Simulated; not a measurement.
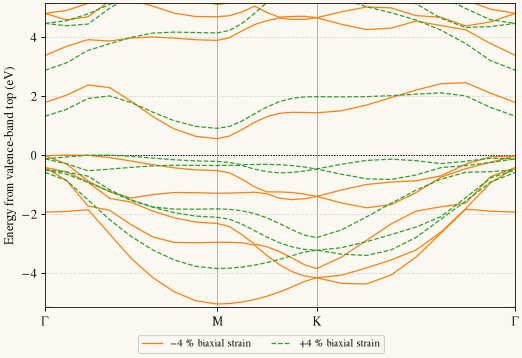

Band structures of SnSe2 (slab), 3 atoms in the cell, in two conditions, on a common k axis. Each is counted from its own valence-band top. DFT PBE+D3(BJ), scalar-relativistic, plane waves, PAW, no spin polarisation.

**What does the change do to the gap?**

With −4 % biaxial strain the gap along the path is 0.56 eV, indirect; with +4 % biaxial strain the gap along the path is 0.91 eV, indirect. The change is 0.35 eV from the first to the second.

The top valence band spans 1.4 eV in the first set and 0.5 eV in the second.

Of two timed runs behind this (PBE+D3(BJ) relaxation; inputs of 3 atoms), the shorter needed 35 s of wall time and the longer 36 s, on 2 threads of Arm Neoverse V1. The hosts were shared, and the program was a development build.
